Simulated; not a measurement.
Input structure:

```cif
data_structure
_symmetry_space_group_name_H-M 'P 1'
_symmetry_Int_Tables_number 1
_cell_length_a 5.1960
_cell_length_b 5.1960
_cell_length_c 2.9110
_cell_angle_alpha 90.000
_cell_angle_beta 90.000
_cell_angle_gamma 120.000
_cell_volume 68.06
loop_
_atom_site_label
_atom_site_type_symbol
_atom_site_fract_x
_atom_site_fract_y
_atom_site_fract_z
_atom_site_occupancy
Ta1 Ta 0.33333 0.66667 0.50000 1
Ta2 Ta 0.66667 0.33333 0.50000 1
Ta3 Ta 0.00000 0.00000 0.00000 1
N1 N 0.39322 0.00000 0.00000 1
N2 N 0.60678 0.60678 0.00000 1
N3 N 0.00000 0.39322 0.00000 1
```

Question: What would you see if this were drawn?

Answer: Chemical formula TaN. Its lattice is primitive hexagonal, its space group P-62m (No. 189). Cell content 3 Ta, 3 N; Z = 3. Every N atom has five Ta at 2.04 to 2.16 Å as neighbours. Ta takes two kinds of site: 2d with six N and five Ta (2.16 Å to N, 2.91 to 3.00 Å to Ta); 1a with three N and two Ta in a distorted trigonal bipyramidal arrangement (2.04 Å to N, 2.91 Å to Ta). Some metal-metal contacts may not be counted. The bonds build a three-dimensional framework.

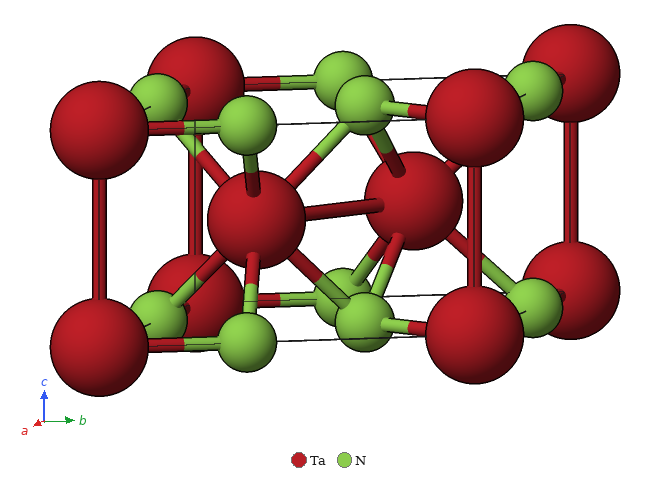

Ball-and-stick representation of a periodic structure, projected slightly off an axis. The lines enclose the conventional unit cell; boundary atoms appear with their images.

It goes back to a structure as deposited in the Crystallography Open Database. The atoms were relaxed in a fixed cell with DFT, PBE, plane-wave PAW, scalar-relativistic, frozen cores.

At this level of theory the cell isn't at rest (compressed, at 5 GPa), so its distances can differ from those at equilibrium, the more so the softer the solid.

Time and hardware: the run behind this (6 atoms in its input) took 13 s on one thread of AMD EPYC 9R45 (Zen 5), with a peak memory of 0.51 GiB. Command: `dft run input.yaml --threads 1 --pin off --max-ram 3072MiB --backend cpu --events-out ev --progress --plain --runs-dir out`. The host was shared with other jobs. The program was a development build.
